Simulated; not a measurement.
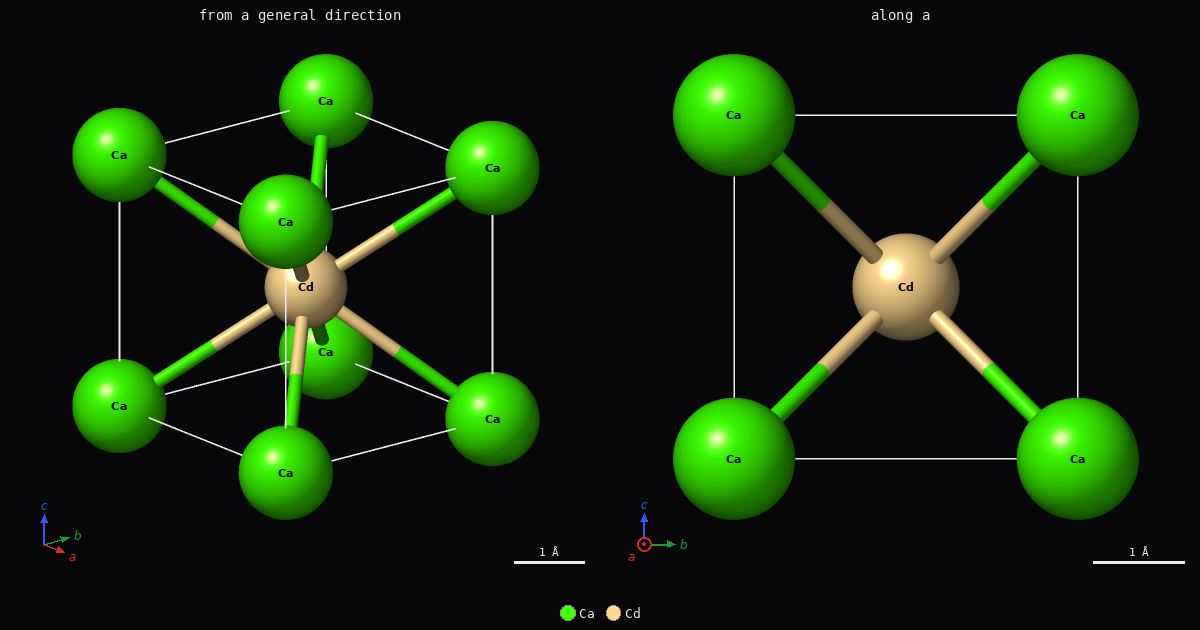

Crystal structure, ball-and-stick style, seen from a general direction and along the a axis. The lines enclose the conventional unit cell; boundary atoms appear with their images.

Treated as bonds: Ca–Cd up to 3.69 Å (cut-off distances).

**What composition does the cell have?**

CaCd. The cell holds 1 Ca, 1 Cd, counting shared atoms by their share.

**What lattice type does the structure have?**

Primitive cubic.

**Which of the 230 space groups is it?**

Pm-3m (No. 221), with Ca on 1a and Cd on 1b.

It goes back to a structure listed in the Materials Project. Earlier steps of the study may have refined or changed the cell and positions. It was run through an electronic-structure code as a DFT input.

The PBE single point behind this (2 atoms in its input) took 1.9 s of wall time on one thread of Arm Neoverse V1, with a peak memory of 0.28 GiB. The host was shared, and the program was a development build.
